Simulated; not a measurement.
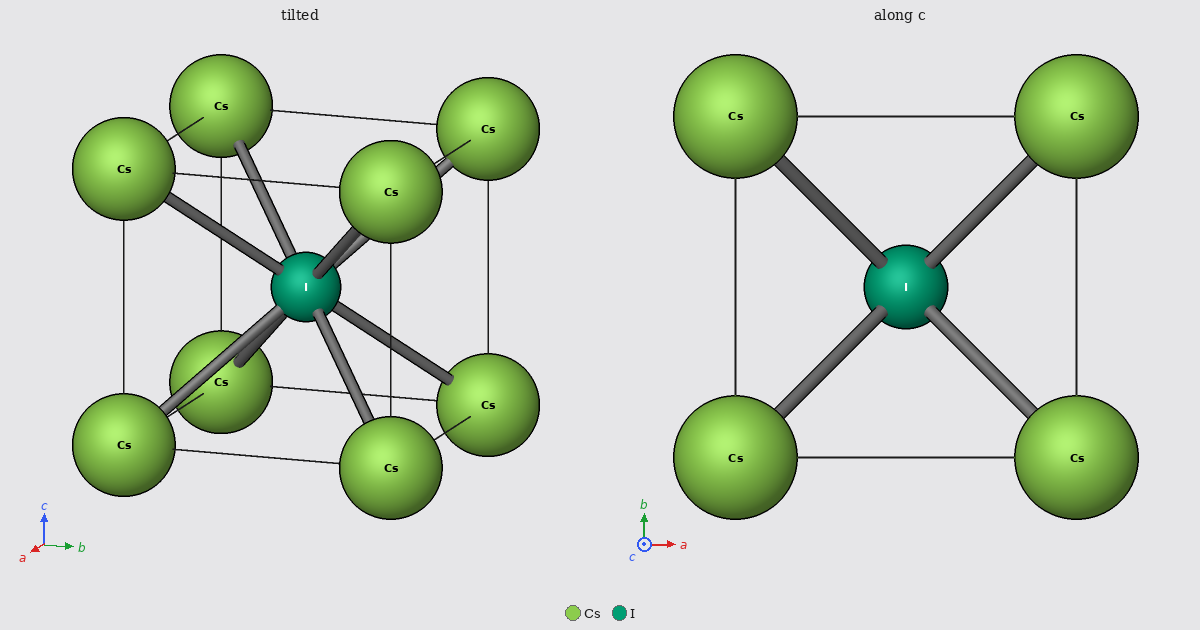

This ball-and-stick model is shown slightly off an axis and along the c axis. The edges of the conventional unit cell are marked. Cell: a = 4.67 Å, b = 4.67 Å, c = 4.67 Å, α = 90.00°, β = 90.00°, γ = 90.00°.

It derives from a structure as deposited in the Crystallography Open Database. Earlier steps of the study, as a rule a relaxation of our own, may have changed the cell and positions, so they can lie some per cent off the listed ones. It was run through an electronic-structure code as a DFT input.

**Notes on the structure:**

Composition: CsI. It belongs to space group Pm-3m (No. 221) and has a primitive cubic lattice. Among the common structure types it is caesium chloride (CsCl, B2) type. The cell comprises 1 formula unit: 1 Cs, 1 I. Cs bonds to eight I in a cubic arrangement at about 4.0 Å. Each I atom has eight Cs in a cubic arrangement at about 4.0 Å around it. The bonds build a three-dimensional framework.

Level of theory and settings: unnamed code, DFT PBE, scalar-relativistic, plane waves, PAW, E_cut = 420 eV, a 6×6×6 grid in reciprocal space, Gaussian smearing of 0.02 eV, no spin polarisation.

**Is the electronic structure metallic or gapped?**

An insulator at this level, with a gap of 3.69 eV, indirect.

**What net charge does each kind of atom have (Bader)?**

Cs +0.81 e; I -0.81 e.

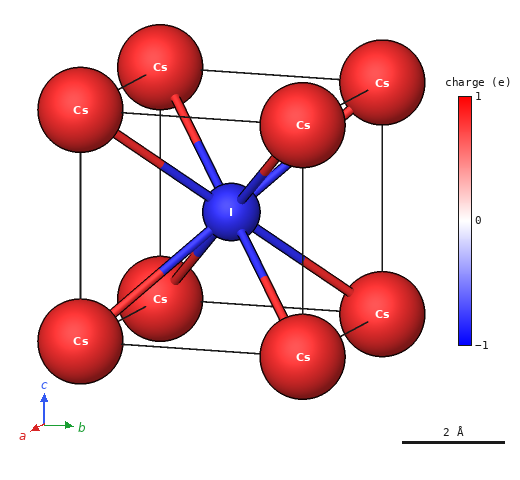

The atoms coloured by those charges. The run's cell of 2 atoms is drawn.

**Has the structure come to rest?**

Yes. All forces vanish to within 0.01 eV/Å. The pressure is 0.0 GPa, close to zero.

A run of the PBE single point behind this (2 atoms in its input) took 12 s of wall time on one thread of Arm Neoverse V2. Command: `dft run input.yaml --threads 1 --pin off --max-ram 2560MiB --backend cpu --events-out ev --progress --plain --runs-dir out`. The host was shared, so the time is rough. The program was a development build.
